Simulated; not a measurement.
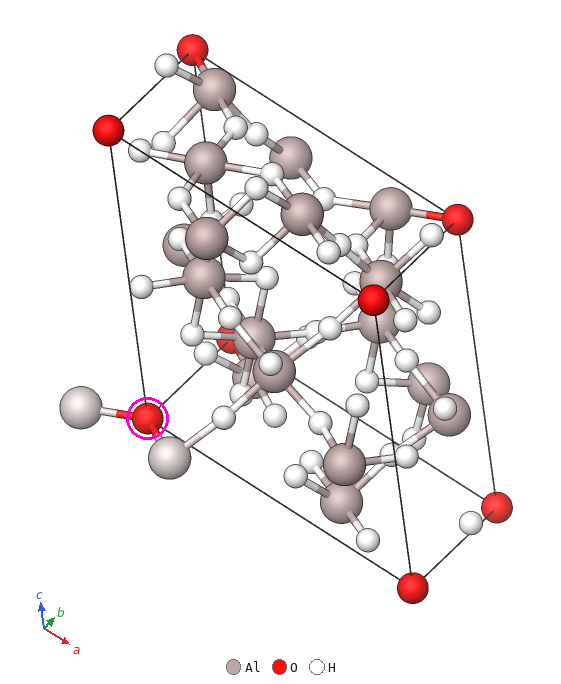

The image is a ball-and-stick drawing of a crystal, viewed slightly off an axis. The cell (the run's own, in a reduced setting) is drawn as a box. The neighbours of the ringed atom that lie outside the box are added in fainter colours.

The composition is Al₁₂H₃₅O.

What are the neighbours of H?

Answer. Two Al.

What is the environment of the ringed atom?

Answer. It is the only oxygen atom in the cell, bonded to two Al in a bent arrangement.

What extended units do the bonds make?

Answer. The bonds build a three-dimensional framework.

Its origin is a structure listed in the Materials Project, repeated into a supercell with a point defect put in. The atoms were relaxed in a fixed cell with the program, DFT, PBE, plane-wave PAW, scalar-relativistic.

Time and hardware: the run behind this (48 atoms in its input) needed 13 min (wall time) on one thread of Intel Xeon at 2.5 GHz (Skylake/Cascade Lake), with a peak memory of 1 GiB. The host was shared with other jobs. The program was a development build.
